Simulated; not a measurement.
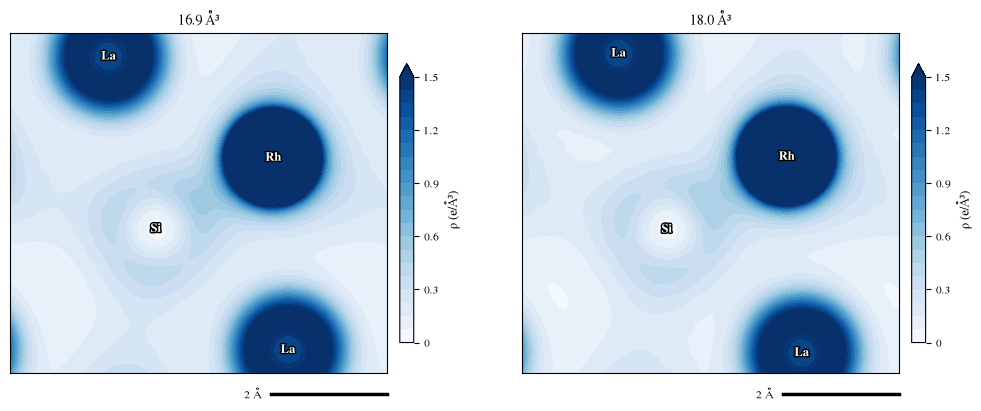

LaSi₃Rh. The valence electron density of cells scaled evenly to different volumes (given per atom above each panel), on the (001) plane of each (indices in the axes of the cell below), at one length scale and on one colour scale.

A structure from a database of computed crystals, not necessarily the ambient phase.

These are results of Kohn-Sham DFT of a periodic cell, PBEsol, built-in PAW, not measurements.

Core electrons are frozen (PAW), and the valence fields are smoothed inside the atomic spheres.

The largest cell:

```cif
data_structure
_symmetry_space_group_name_H-M 'P 1'
_symmetry_Int_Tables_number 1
_cell_length_a 5.7850
_cell_length_b 5.7850
_cell_length_c 5.7850
_cell_angle_alpha 136.688
_cell_angle_beta 136.688
_cell_angle_gamma 62.919
_cell_volume 89.96
loop_
_atom_site_label
_atom_site_type_symbol
_atom_site_fract_x
_atom_site_fract_y
_atom_site_fract_z
_atom_site_occupancy
La1 La 0.99950 0.99950 0.00000 1
Rh1 Rh 0.65453 0.65453 0.00000 1
Si1 Si 0.76202 0.26202 0.50000 1
Si2 Si 0.26202 0.76202 0.50000 1
Si3 Si 0.41193 0.41193 0.00000 1
```

| volume (Å³/atom) | Si–Rh contact in the plane (Å) | ρ at its midpoint (e/Å³) | pressure (GPa) | 
| --- | --- | --- | --- |
| 16.91 | 2.345 | 0.598 | 5.9 | 
| 17.27 | 2.362 | ? | ? | 
| 17.99 | 2.394 | 0.551 | −2.8 | 

### What values belong in the row with question marks?

Over the known rows ln ρ falls by 1.67 per Å of Si–Rh distance (the line through the two), which gives 0.581 e/Å³ at 2.362 Å; the calculation gives 0.581 e/Å³. For the pressure, a straight line in volume between the neighbouring rows gives 3.0 GPa; the calculation gives 2.7, lower because pressure rises ever faster on compression.

Timing: 3 timed runs behind this (PBEsol single point; inputs of 5 atoms) needed 5.8 to 6.3 s of wall time each, on 2 threads of Intel Xeon 6975P-C (Granite Rapids). Launch command: `dft run input.yaml --threads 2 --pin off --max-ram 5632MiB --backend cpu --events-out ev --progress --plain --runs-dir out`. The hosts were shared, so the times are rough. The program was a development build.
